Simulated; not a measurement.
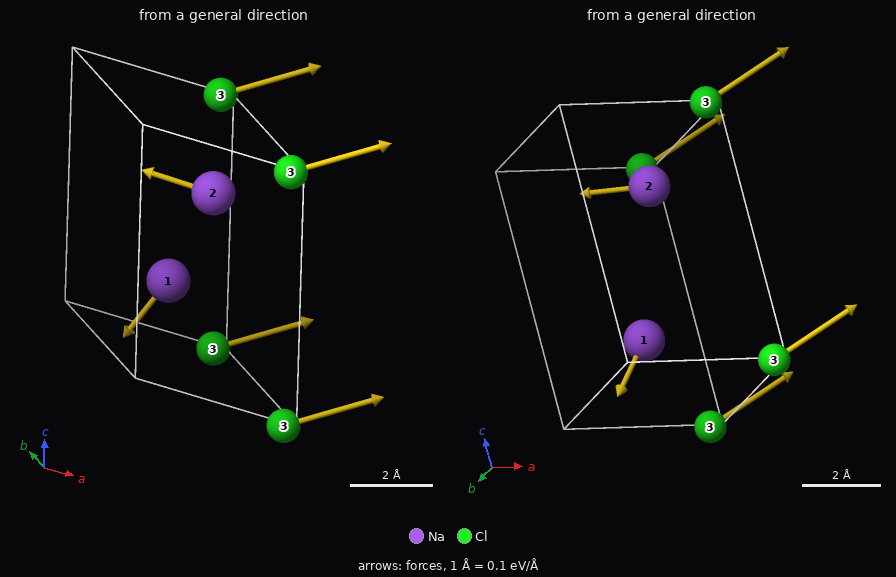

Spheres-only drawing of the structure, looking from two general directions. One cell (the run's own, in a reduced setting) is framed, with atoms on its boundary repeated. The arrows are the computed forces on the atoms.

System: Na$_{2}$Cl. All computed values are from the program, DFT PBE, scalar-relativistic, plane waves, PAW. Settings: a kinetic-energy cutoff of 420 eV, k-points about 0.18 Å⁻¹ apart, Gaussian smearing of 0.1 eV, no spin polarisation.

Question: Is the structure at rest?

Answer: No. The atoms still feel forces of up to about 0.22 eV/Å, far above a usual threshold of 0.01 to 0.03 eV/Å.

Question: Where does the largest force act?

Answer: Cl3, about 0.22 eV/Å.

Question: State the average force for each kind of atom.

Answer: Mean magnitudes: about Na 0.13 eV/Å, Cl 0.22 eV/Å.

The cell started as a structure listed in the Materials Project. The cell was then strained or its atoms displaced on purpose. It was run through an electronic-structure code as a DFT input.

Time and hardware: the PBE single point behind this (3 atoms in its input) needed 76 s of wall time on one thread (processor not recorded). The program was a development build.
